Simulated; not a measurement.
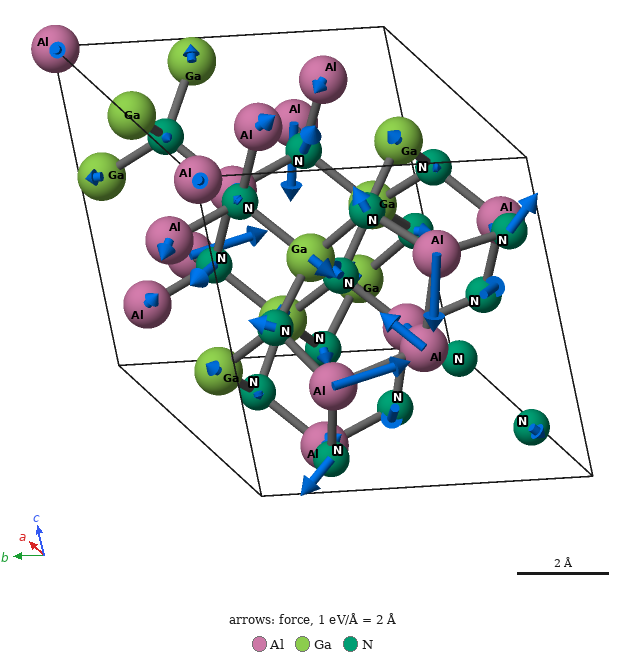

Starting geometry of a defect cell of composition Al10Ga9N17 (cell charge −1) with the computed forces as blue arrows. A ball-and-stick model of the cell of the calculation, seen from a free direction.

Case: Al on a N site (c), charge -1, atoms relaxed at the host's cell.

Level of theory: DFT PBE, scalar-relativistic, plane waves, PAW. (plane-wave cutoff 420 eV; k-point mesh 2 × 2 × 2; occupations gaussian; smearing width 0.01 eV; collinear spin; atoms relaxed in a fixed cell; force threshold 0.025 eV/Å; at most 45 steps)

What follows when this structure is relaxed?

It isn't relaxed: the largest force vector, on Al atoms, is 0.95 eV/Å. The final displacements follow the starting forces only in part (cosine between the two patterns 0.74). After 4 geometry steps the energy has fallen by 0.153 eV per cell of the calculation. The largest force component goes from 0.84 to 0.024 eV/Å. A Ga atom moves most: 0.070 Å along [1 1 1]. By element the largest moves are Ga 0.070 Å, Al 0.065 Å, N 0.031 Å. The lattice vectors keep their values. Near-neighbour distances that change, for instance: Al–Al 2.331 → 2.271 Å, Ga–N 2.016 → 2.050 Å, Al–N 1.859 → 1.884 Å, Al–N 1.862 → 1.841 Å. Bond angles that change, for instance: Al–N–Ga 111.9° → 108.8°, Al–Al–N 98.1° → 101.0°, N–Al–N 113.3° → 115.7°. The run took 2.4 min on 4 threads of Arm Neoverse N1, with other jobs on the host, peak memory 1.6 GiB.

Limits of the set-up: the k-point mesh may be coarse for a cell with partly filled bands; the periodic images lie only 7.5 Å apart, so the values are limited by the cell's size; the cell is charged, on a uniform background, and energies carry no finite-size correction.
